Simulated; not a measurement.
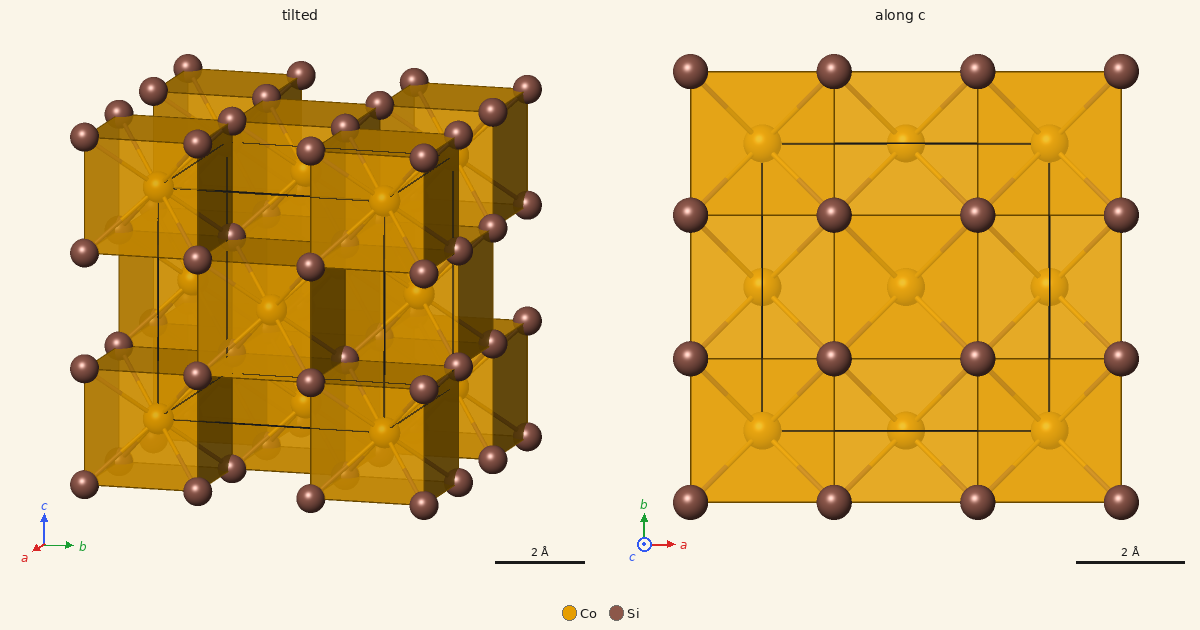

View slightly off an axis and along the c axis, drawn as a polyhedral model. One conventional unit cell is framed, with atoms on its boundary repeated. Some atoms of the next cells are drawn as well. Cell: a = 5.36 Å, b = 5.36 Å, c = 5.36 Å, α = 90.00°, β = 90.00°, γ = 90.00°.

The model was built from a structure as deposited in the Crystallography Open Database. Earlier steps of the study may have refined or changed the cell and positions. It was run through an electronic-structure code as a DFT input.

### Explain the picture.

The compound is CoSi2. Its lattice is face-centred cubic, its space group Fm-3m (No. 225). Type of structure: fluorite (CaF₂ type). It has 12 atoms to the cell (4 Co, 8 Si). The polyhedra are CoSi8 cubes; they share edges. Each Co has eight Si in a cubic arrangement at about 2.3 Å. About every Si there are four Co in a tetrahedral arrangement at about 2.3 Å.

Computational set-up: DFT PBE, scalar-relativistic, plane waves, PAW, an energy cutoff of 420 eV, k-points about 0.15 Å⁻¹ apart, Gaussian smearing of 0.1 eV, no spin polarisation (a spin-restricted run, not always the ground state).

### What does the calculation say: metal or gapped?

No gap: in this calculation bands cross the Fermi level.

### Predict the Bader charges.

Co -0.97 e; Si +0.48 e.

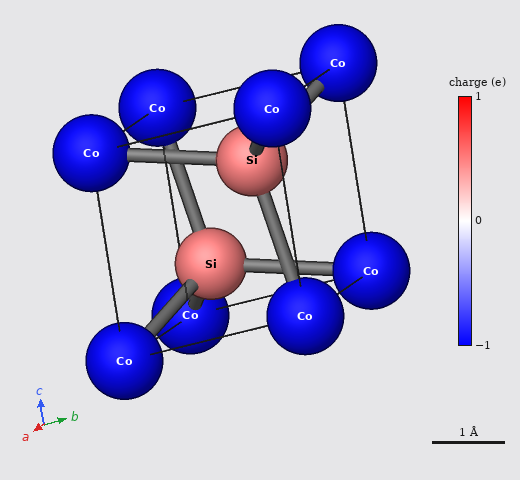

The atoms coloured by those charges. The run's cell of 3 atoms is drawn, so axes and origin can differ from the first picture.

### Can this geometry be taken as optimised?

Yes. All forces vanish to within 0.01 eV/Å. The pressure is 0.0 GPa, close to zero.

Cost: a run of the PBE single point behind this (3 atoms in its input) took 36 s on one thread of Arm Neoverse V2. Command: `dft run input.yaml --threads 1 --pin off --max-ram 2560MiB --backend cpu --events-out ev --progress --plain --runs-dir out`. The host was shared, and the program was a development build.
